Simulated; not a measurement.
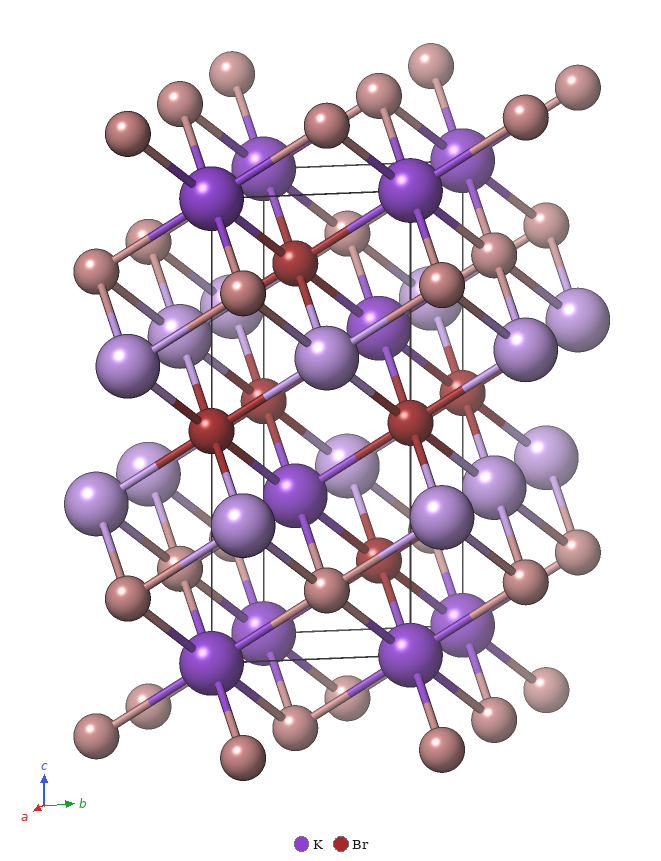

A ball-and-stick rendering, viewed slightly off an axis. The conventional unit cell is outlined; an atom on or near a face, edge or corner is repeated at each equivalent position. Every bond is drawn to its end, so some atoms lie outside the box, in fainter colours.

Caption:

It has the composition KBr. The symmetry is that of R-3m (No. 166), on a rhombohedral (trigonal R) lattice. It has 6 atoms to the cell (3 K, 3 Br). The coordination shell of K holds six Br in an octahedral arrangement. Br is linked to six K in an octahedral arrangement. The bonds build a three-dimensional framework.

Its origin is a structure as deposited in the Crystallography Open Database. The cell was then strained or its atoms displaced on purpose. The program was used for an electronic-structure calculation on it.

Cost: the r2SCAN single point behind this (2 atoms in its input) took 18 s (wall time) on one thread of Arm Neoverse N1, with a peak memory of 0.55 GiB. The host was shared, and the program was a development build.
